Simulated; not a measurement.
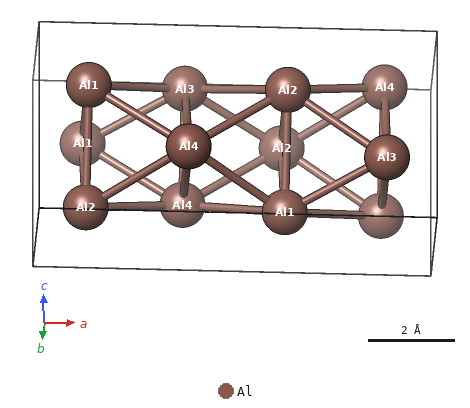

The structure as given in the input (ball-and-stick view of the cell 2 times as large as that of the calculation, set on its symmetry axes, seen at an oblique angle; atoms are numbered from 1 in the order of the input). An atom can appear more than once, as a periodic image.

Al: single-point calculation

- system: Al (Ima2, 4 atoms in the cell)
- method: DFT, PBEsol, plane waves, PAW, no spin polarisation

The structure derives from a Materials Project entry. Figures and captions count atoms from 1; the log counts them from 0 in places.

## Log
```
Engine: dft, x86_64-unknown-linux-gnu
Pseudopotentials: kind: paw
Pseudopotential: Al, paw, valence charge 3, recommended cutoff 420 eV (normal), Al.paw
Functional definition: PBEsol
  exchange = pbesol_x
  correlation = pbesol_c
Crystal: 4 atoms, lattice volume = 65.244 Å³
Basis set: ecut = 420 eV, 1263 PW (Γ), exchange–correlation on 40×72×80 points (8 copies of the dense FFT grid, shifted against one another)
Bands: 10, of which v1, the nominal top of the filled ones, is band 6 counted from 1 (5 counted from 0)
Symmetry: 4 space group operations
Space group: Ima2 (ITA 46), of the structure as read, at distance tolerance 4.0e-5 Å
k-points: 1530 of 10648 (time reversal used)
Non-local potential: Al, projectors of the file, l = 0: 2, l = 1: 2, l = 2: 1
PAW form: soft (Blöchl's): semilocal exchange-correlation on the pseudo side does not see the compensation charge
PAW frozen core: Al, regenerated for the run's functional, and the local potential with it (the file was generated under x = pbe(κ = 0.804, μ = 0.2195149727645171), c = pbe(β = 0.06672455060314922))
PAW one-centre angular grid: Al, 110 points (default); XC on 64 Gauss nodes
Initial density: superposition of atomic densities (neutral atoms: chi_scale 0, normalization atom), corrected by the library's trained network
Initial wavefunctions: pseudopotential atomic-orbital guess
Functional: x = pbesol(κ = 0.804, μ = 0.12345679012345678), c = pbesol(β = 0.046)
SCF iter   1: F=—  HF=-2098.007493 eV  |F-HF|=—  |Δ(HF+E_count)|=         —  Δρ=2.02e-3  dr2=3.07e-3  ethr=1.77e-3  ⟨swp⟩=6.5  Hψ=124816  notcnv=0
preconditioner: auto → none  [metal: Δε(μ)=0.002 eV  Ē_g=6.955 eV  σ=0.150 eV  W_gap=0.01  n_scr=6 (ndim 8)  ℏωp=15.9 eV  f_vac=0.000  D(μ)=1.61/eV (n_scr^D=6)  sad-step TF]
SCF iter   2: F=—  HF=-2098.006998 eV  |F-HF|=—  |Δ(HF+E_count)|=   4.95e-4  Δρ=1.20e-3  dr2=1.09e-3  ethr=2.56e-5  ⟨swp⟩=1.0  Hψ=27673  notcnv=0
SCF iter   3: F=—  HF=-2098.006665 eV  |F-HF|=—  |Δ(HF+E_count)|=   3.33e-4  Δρ=8.63e-5  dr2=6.67e-6  ethr=9.10e-6  ⟨swp⟩=2.0  Hψ=23458  notcnv=0
SCF iter   4: F=—  HF=-2098.006631 eV  |F-HF|=—  |Δ(HF+E_count)|=   3.42e-5  Δρ=2.46e-5  dr2=6.21e-7  ethr=5.55e-8  ⟨swp⟩=2.2  Hψ=24010  notcnv=0
SCF iter   5: F=—  HF=-2098.006631 eV  |F-HF|=—  |Δ(HF+E_count)|=   1.50e-7  Δρ=1.86e-5  dr2=1.02e-6  ethr=5.17e-9  ⟨swp⟩=2.0  Hψ=22948  notcnv=0
SCF iter   6: F=-2098.006630 eV  HF=-2098.006630 eV  |F-HF|=2.26e-9  |Δ(HF+E_count)|=   2.81e-7  Δρ=1.90e-6  dr2=3.88e-9  ethr=8.33e-10  ⟨swp⟩=3.0  Hψ=63082  notcnv=0
SCF 1 converged in 6 iterations: F = -2098.006630 eV  dr2 = 3.88e-9
  greatest PAW one-centre occupation: 0.458 electrons in one spin orbital (limit 2), on the Al atom at site 3 (counted from 0), in its partial waves of l = 0
SCF converged after 6 iterations
Free energy (F): -2098.006630 eV
Harris-Foulkes:  -2098.006630 eV  (|F-HF|=2.26e-9)
Internal energy: -2097.988534 eV  (E = F + TS)
E sigma→0 (E₀):  -2097.997582 eV
Entropy (-TS):   -0.018096 eV (-4.524 meV/atom)
Fermi energy:    7.990281 eV
--- Per-component energies (eV) ---
  E_band       = 42.650535
  E_kinetic    = 92.029559
  E_local      = 39.310052  (includes V_loc(G=0)·N_el)
  E_nonlocal   = 41.969674
  E_hartree    = 0.463251
  E_xc         = -157.942781
  E_vxc        = -117.023797  (∫ρ·V_xc dr)
  E_paw        = -1818.939213  (= ΣΔE_a)
  E_vpaw       = -14.561466  (= ΣTr[D̂ρ^β])
  E_aug_tail   = -0.000010  (compensation charges beyond the density's cutoff)
  E_ewald      = -294.955622
  E_core_change = 0.076556  (= ΣΔE_core)
  E_smearing   = -0.018096  (= −TS)
  E_closure    = 0.000000  (closes the sum)
  Σ components = -2098.006630   (vs F -2098.006630, Δ=0.00e0)
--- Forces (eV/Å), atoms counted from 1 ---
  atom   1  Al     0.00000000    -0.03443277     0.00000000
  atom   2  Al     0.00000000    -0.03443277     0.00000000
  atom   3  Al     0.41674491     0.03443259    -0.00000000
  atom   4  Al    -0.41674491     0.03443259     0.00000000
  max |Σ_I F_I| component: 3.70e-7 eV/Å
--- Stress (GPa, compression-positive) ---
       -0.175877      -0.000000       0.000000
       -0.000000       0.974502       0.000000
        0.000000       0.000000       1.083742
  P = ⅓ Tr σ = 0.6275 GPa (6.275 kbar)
--- Band table (eV; the first three rows and the last of 1530) ---
  k-point 0: bands = ["-3.2047", "3.3843", "3.6496", "4.0308", "4.0401", "4.7553", "4.7658", "15.0806", "15.0843", "15.5360"]
  k-point 1: bands = ["-3.1904", "2.9175", "3.8942", "3.9949", "4.1415", "4.8305", "4.9248", "14.8295", "15.2701", "15.3592"]
  k-point 2: bands = ["-3.1478", "2.3647", "3.6879", "3.8257", "4.7686", "5.0811", "5.2068", "14.6005", "14.7870", "15.0745"]
  k-point 1529: bands = ["2.9282", "3.0067", "3.2511", "3.3251", "6.1606", "6.2940", "6.6309", "6.7732", "12.2841", "12.4604"]
```

This output came from the following input.

## Input file
```yaml
crystal:
  lattice:
    - [-2.8500701807, 0.0, 0.0]
    - [0.0, 4.9364663581, 0.0]
    - [1.4250350903, -2.4682331791, -4.6373162797]
  atoms:
    - { symbol: Al, position: [0.125, 0.7916666667, 0.25] }
    - { symbol: Al, position: [0.625, 0.2916666667, 0.25] }
    - { symbol: Al, position: [0.9276302829, 0.2083333333, 0.75] }
    - { symbol: Al, position: [0.3223697171, 0.7083333333, 0.75] }
kpoints:
  mp_grid: { grid: [22, 22, 22] }
hamiltonian:
  xc: pbesol
scf:
  occupations: { method: gaussian, width: 0.15 }
output:
  forces: true
  eigenvalues: true
  stress: true
accuracy: low
```

Launched with:
```bash
dft run input.yaml --threads 2 --pin off --max-ram 5120MiB --backend cpu --events-out ev --progress --plain --runs-dir out
```

## Results in brief

| quantity | value |
| --- | --- |
| outcome | converged |
| space group (tolerance 0.01 Å) | Ima2 (46) |
| electrons treated | 12 |
| free energy | −2098.0066 eV |
| Fermi energy | 7.990 eV |
| gap on the k-point mesh | none (metallic) |
| pressure | 0.63 GPa |
| largest force (length of the vector) | 0.418 eV/Å |
| hardware | 2 threads of AMD EPYC (Zen 3), 189 GiB of memory available, shared host |
| wall time | 77 s (CPU time 2.5 min) |
| peak memory | 1.5 GiB |

Settings noted for this run: accuracy set to low; basis.ecutwfc removed. These settings are looser than, or depart from, a standard set-up, so the numbers are not reference values for this system. The input asks for low accuracy.
